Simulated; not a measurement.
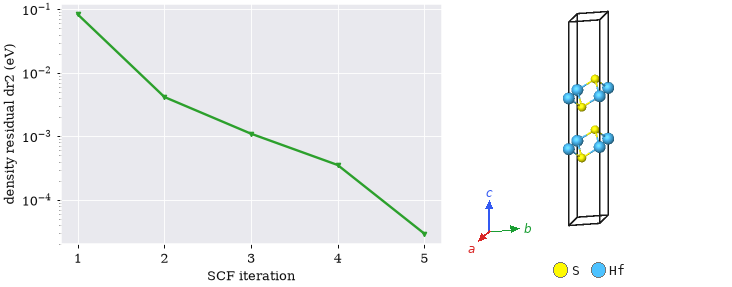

Beside the plot: the structure.

The plot shows the SCF iterations of a calculation: density residual dr2. The starting density is a sum of atomic densities corrected by a trained network.

HfS₂ (slab, 6 atoms in the cell); the program, DFT PBEsol, scalar-relativistic, plane waves, PAW; cutoff 420 eV, 9×9×1 k-mesh, Gaussian smearing of 0.05 eV.

Q: Did the calculation converge?

A: The run gave up at step 5 without converging. The residual is still falling at the last step (down to 2.9 × 10⁻⁵).

The PBEsol single point behind this (6 atoms in its input) lasted 11 s of wall time on one thread of Arm Neoverse V2, with a peak memory of 0.42 GiB. The host was shared with other jobs. The program was a development build.
